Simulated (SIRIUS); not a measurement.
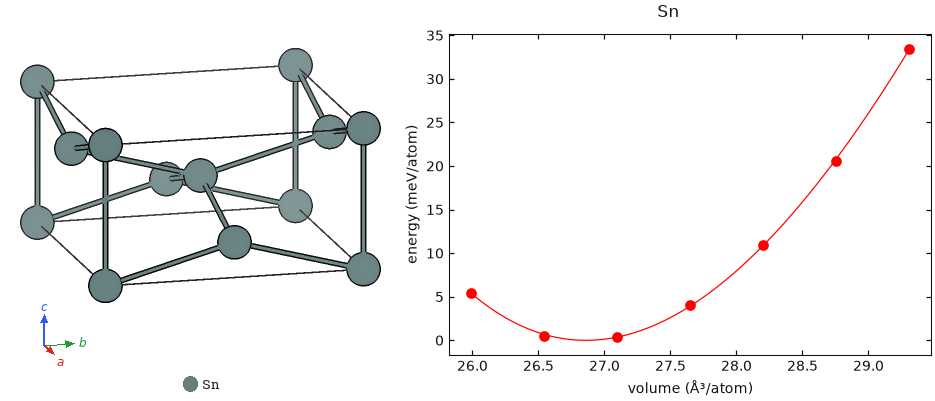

The figure shows the energy against volume for Sn, space group I4_1/amd (No. 141). The conventional cell is drawn beside the plot.

Starting cell:
```xyz
2
Lattice="-2.9401 2.9401 1.5993 2.9401 -2.9401 1.5993 2.9401 2.9401 -1.5993" Properties=species:S:1:pos:R:3 pbc="T T T"
Sn    0.0000    0.0000    0.0000
Sn    0.0000    2.9401    0.7997
```

Calculation (SIRIUS 7.12.0): all-electron LAPW DFT, no spin polarisation; energies at scaled volumes of the given cell, shape and fractions fixed, counted from the fit's minimum, third-order Birch-Murnaghan fit. Level: PBEsol.

k mesh 9×9×9; occupations Fermi–Dirac; smearing width 0.05 eV; potentials all electron FP LAPW; program settings basis apw+lo standard, gk cutoff 3.31 1/bohr, pw cutoff 20 1/bohr.

This calculation gives: equilibrium volume 26.86 Å³/atom and bulk modulus 57.5 GPa.

Now the level changes from PBEsol to LDA. Predict the effect.

The equilibrium volume falls from 26.86 to 26.18 Å³/atom (−2.5 %) and the bulk modulus rises from 57.5 to 62.2 GPa (+8.2 %).

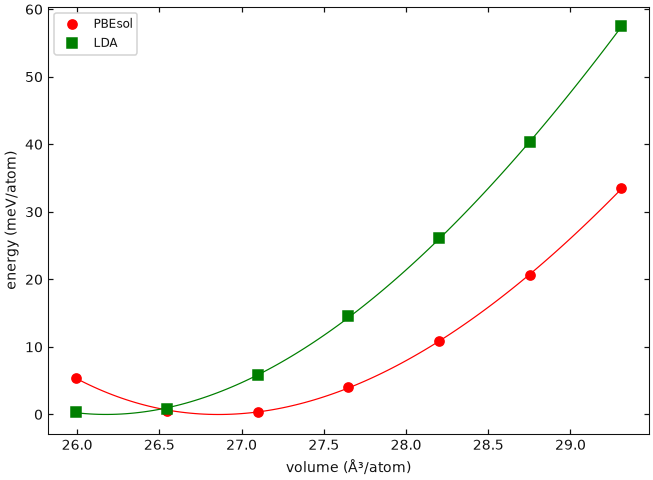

The two results together.

For both, limits of the calculation: the atomic fractions, and in a volume scan the shape, are frozen while scaling, which makes layered, chain and framework solids too stiff.

V0 and the bulk modulus come from third-order Birch–Murnaghan fits.

Wall time of the runs with 2 atoms in the input: LDA equation of state, 8 min; PBEsol equation of state, 8.8 min. They ran on one thread of Arm Neoverse V1. The times give a sense of scale, and aren't a controlled comparison. The hosts were shared with other jobs.
